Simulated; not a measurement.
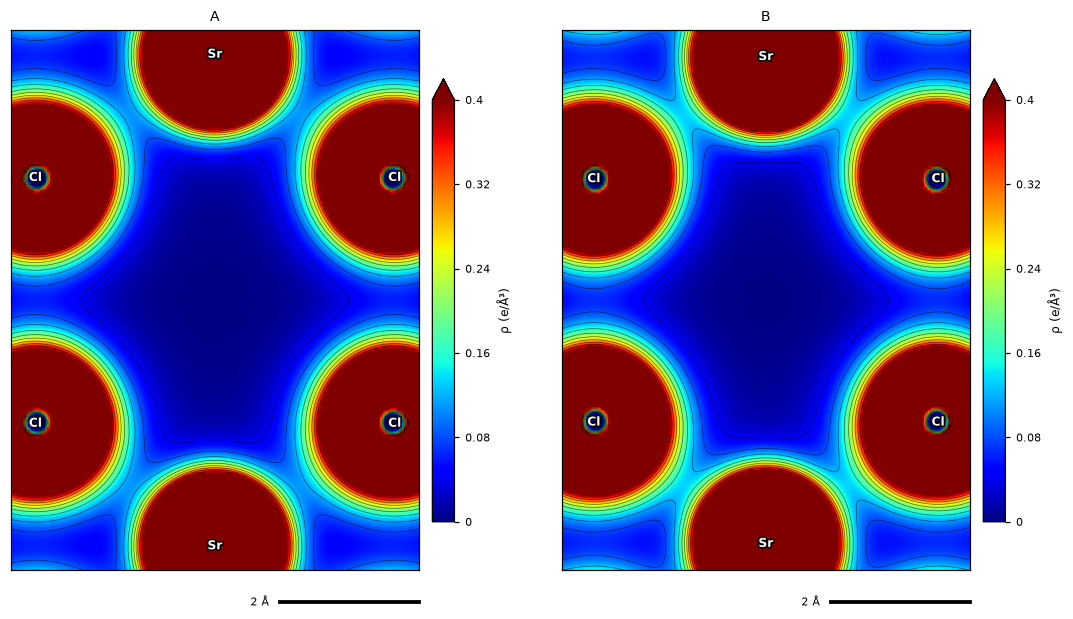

SrCl2. The valence electron density of two cells that differ in size and shape, on the (101̄) plane of each (indices in the axes of the calculation cell), at one length scale and on one colour scale: A has 31.4 Å³ an atom and B 28.6.

Level of theory: DFT PBE, scalar-relativistic, plane waves, PAW.

In a PAW calculation such maps are meaningful between the atoms, not at the nuclei.

What changes from the larger cell to the smaller?

From the larger cell to the smaller, the shortest Sr–Cl contact goes from 3.13 to 3.03 Å, and the density at its midpoint from 0.11 to 0.14 e/Å³; the pressure goes from −2.1 to 0.6 GPa; the Kohn–Sham gap goes from 4.7 eV to 5.3 eV.

Of two timed runs behind this (PBE single point; inputs of 3 atoms), the shorter took 1.8 s of wall time and the longer 3.3 s, on one thread of Arm Neoverse V2. The hosts were shared, and the program was a development build.
